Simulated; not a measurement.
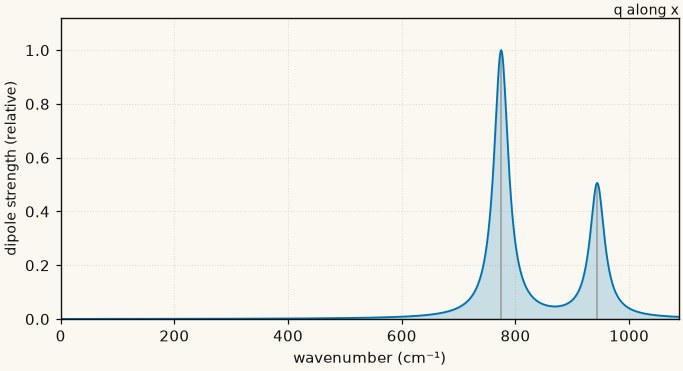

The picture above shows the polar optical modes, transverse and longitudinal, approaching the zone centre along x. Lines are broadened by Lorentzians of 31 cm⁻¹ full width; the spectrum is scaled to its strongest line.

How it was computed, with an electronic-structure code: optical phonons of an insulator on the approach to the zone centre along x, y and z with the field of polar modes, imaginary frequencies are negative; plane waves with PAW datasets. Level: PBE, no spin polarisation.

### For which of these solids was it computed?
A. GaP, F-43m (No. 216), 20.9 Å³/atom
B. SiC, F-43m (No. 216), 10.5 Å³/atom
C. HfO₂, Fm-3m (No. 225), 11.3 Å³/atom

B, SiC: strongest line at 774.8, highest clear line at 943.8 cm⁻¹. The others give: HfO₂, strongest line at 195.1, highest clear line at 589.5 cm⁻¹; GaP, strongest line at 344.7, highest clear line at 379.2 cm⁻¹.

For GaP, limits of the calculation: response not fully shown to be converged on the k mesh.

Timing: 3 timed runs behind this (PBE phonon) took 24 to 55 s of wall time each, on one thread of Intel Xeon Platinum 8259CL (Skylake/Cascade Lake) or Intel Xeon Platinum 8488C (Sapphire Rapids). The hosts were shared, and the program was a development build.
